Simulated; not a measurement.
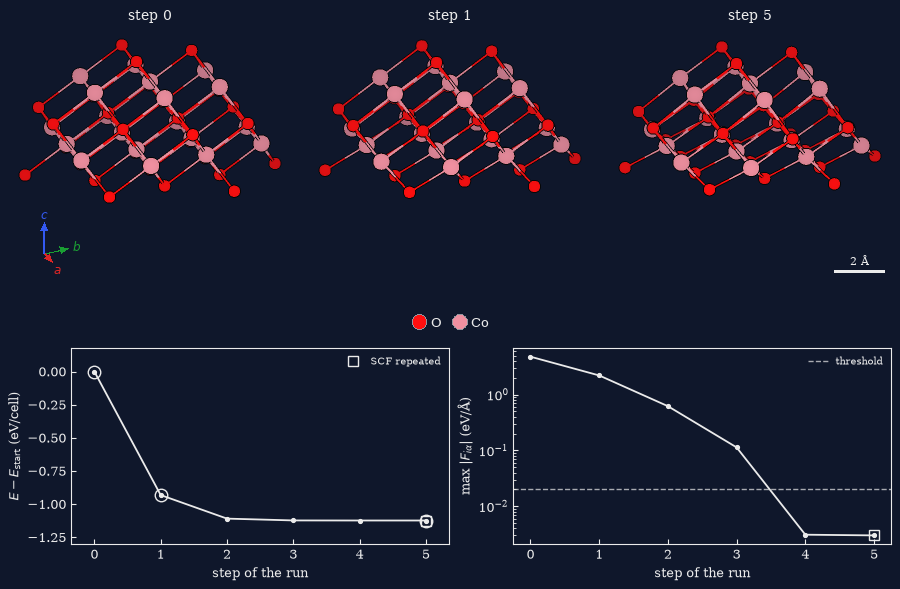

Frames of a relaxation of a slab of composition CoO (cut from the Fm-3m phase), marked on the history of the run. A ball-and-stick model of the atoms within 5.8 Å of the atom that moves most (axes of the 2 × 3 repeat of the cell, outlined in the plane, without the vacuum), seen slightly off an axis.

Case: (1 1 1) slab, atoms relaxed. The slab is the (1 1 1) face of CoO.

Level of theory: DFT PBEsol, scalar-relativistic, plane waves, PAW. Settings: plane-wave cutoff 420 eV; k-point mesh 12 × 12 × 1; occupations gaussian; smearing width 0.1 eV; collinear spin; dipole correction; atoms relaxed in a fixed cell; force threshold 0.02 eV/Å; at most 60 steps.

### Describe the path.

The energy falls by 1.123 eV per cell of the calculation in 4 accepted moves (5 points after the start). Largest force component: 4.8 eV/Å at the start, 0.003 eV/Å at the end. 1 step only repeated the SCF at the same geometry. The atom that moves furthest relative to the layer's centre is an O atom (0.31 Å along the normal (+c)). Largest moves by element: O 0.31 Å, Co 0.09 Å. The cell doesn't change. Near-neighbour distances that change, for instance: Co–O 2.083 → 1.885 Å, Co–O 2.083 → 2.140 Å, Co–O 2.083 → 2.036 Å. Among the angles between lasting bonds that change: O–Co–O 90.0° → 102.8°, Co–O–Co 90.0° → 102.8°, O–Co–O 90.0° → 81.9°. The program noted that the starting moments weren't kept. The run may lie on a higher electronic state than the lowest, so the end point isn't shown to be the ground-state structure. From step 0 to 1: an O atom moves most (0.20 Å), energy −0.931 eV per cell of the calculation. From step 1 to 5: an O atom moves most (0.11 Å), energy −0.192 eV per cell of the calculation.

```csv
step,"E − E(0), meV/atom","largest force component, eV/Å",note
0,0.00,4.7795,
1,-93.15,2.2044,
2,-110.93,0.6205,
3,-112.29,0.1134,
4,-112.35,0.0031,
5,-112.35,0.0030,"same geometry, SCF repeated"
```

Cost: the PBEsol relaxation behind this (10 atoms in its input) needed 3.8 min of wall time on one thread of Intel Xeon 6975P-C (Granite Rapids), with a peak memory of 0.85 GiB. Command: `dft run input.yaml --threads 1 --pin off --max-ram 2560MiB --backend cpu --events-out ev --progress --plain --runs-dir out`. The host was shared, so the time is rough. The program was a development build.
